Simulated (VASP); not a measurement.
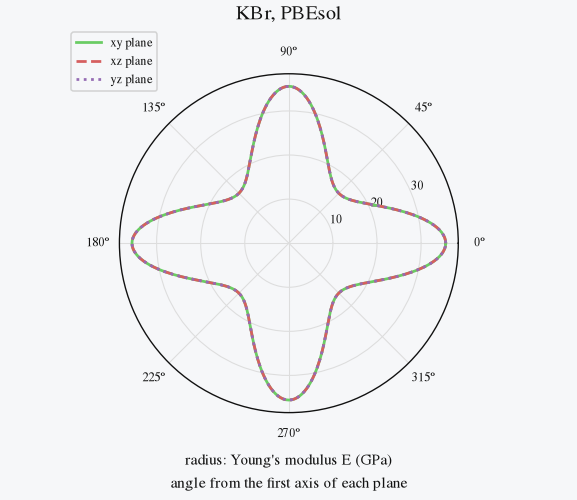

Plotted: Young's modulus as a function of direction in the xy, xz and yz planes for KBr, space group Fm-3m (No. 225).

Structure:
```xyz
2
Lattice="0.0000 3.2799 3.2799 3.2799 0.0000 3.2799 3.2799 3.2799 0.0000" Properties=species:S:1:pos:R:3 pbc="T T T"
K     0.0000    0.0000    0.0000
Br    3.2799    3.2799    3.2799
```

Computed with VASP 6.6.1: plane-wave DFT, no spin polarisation; elastic constants in Voigt order on the axes of the given cell. Level: PBEsol.

```tsv
setting	value
k mesh	8×8×8
occupations	Gaussian
smearing width	0.03 eV
potentials	VASP PAW PBE potentials, recommended
wave cutoff	600 eV
read at	relaxed atoms
```

The cell shown is the relaxed one, at which the result was read.

How anisotropic is Young's modulus?

Over all directions E runs from 13.5 to 35.6 GPa, a ratio of 2.6, a strong anisotropy.

What is E along the Cartesian axes and along their diagonal?

E is 35.6 GPa along x, y and z alike, and 13.5 GPa along the body diagonal x + y + z.

The PBEsol elastic-constant run behind this (2 atoms in its input) needed 8.9 min of wall time on one MPI rank of Intel Xeon 6975P-C (Granite Rapids). Command: `mpirun -np 1 vasp_std > vasp.out`. The host was shared with other jobs, which can slow a run.
